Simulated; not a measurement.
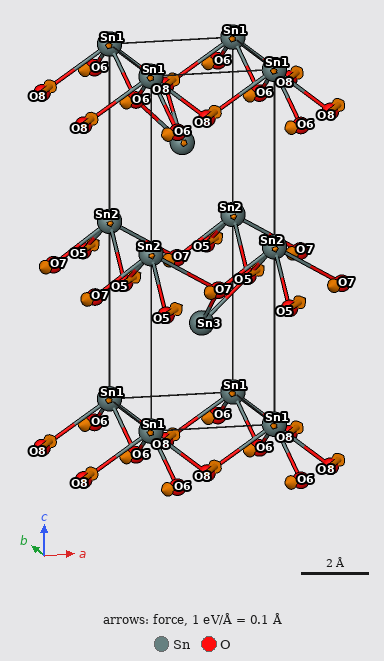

Starting geometry of crystalline SnO (built on the database_36 type) (coarse preliminary run) with the computed forces as orange arrows. Style: ball-and-stick. Shown: the cell of the calculation, slightly off an axis.

Case: structure reported for this formula (Cmc2_1, No. 36).

Method: DFT r2SCAN, scalar-relativistic, plane waves, PAW. (plane-wave cutoff 500 eV; k-point mesh 4 × 4 × 2; occupations gaussian; smearing width 0.1 eV; no spin polarisation; cell and atoms relaxed; force threshold 0.04 eV/Å; at most 70 steps)

Is this structure relaxed? If not, where do the atoms go?

Answer. It isn't relaxed: the largest force vector, on O atoms, is 9.37 eV/Å. The atoms end up moving mostly along the starting forces (cosine between the two patterns 0.90). The largest moves relative to the cell, 0.38 Å, are those of O atoms. By element the largest moves are O 0.38 Å, Sn 0.33 Å. The volume changes by −10.0 %, with a = b 3.799 → 3.808 Å (+0.2 %), c 11.120 → 9.872 Å (−11.2 %), γ 97.7° → 90.0°. Some distances before and after: O–O 1.800 → 2.692 Å, O–Sn 2.765 → 2.223 Å, O–Sn 2.527 → 2.223 Å, O–Sn 1.992 → 2.223 Å. New near contacts form: O–Sn (2.77 → 2.22 Å). Bond angles that change, for instance: Sn–O–Sn 127.7° → 105.5°, Sn–O–Sn 108.3° → 117.8°, O–Sn–O 108.3° → 117.8°. The space group (tolerance 0.01 Å) goes from Cmc2_1 (No. 36) to Cmce (No. 64). After 5 accepted moves (6 points after the start) the energy has fallen by 1027 meV per atom. The largest force component goes from 9.3 to 0.0082 eV/Å. Pressure: 7.06 GPa at the start and 0.04 GPa at the end. The SCF was repeated once at an unchanged geometry on a basis and grid sized afresh for the cell, which shifted the energy by 0.5 meV per atom at most. The run took 85 s on 4 threads of Arm Neoverse N1, with other jobs on the host, peak memory 0.78 GiB.
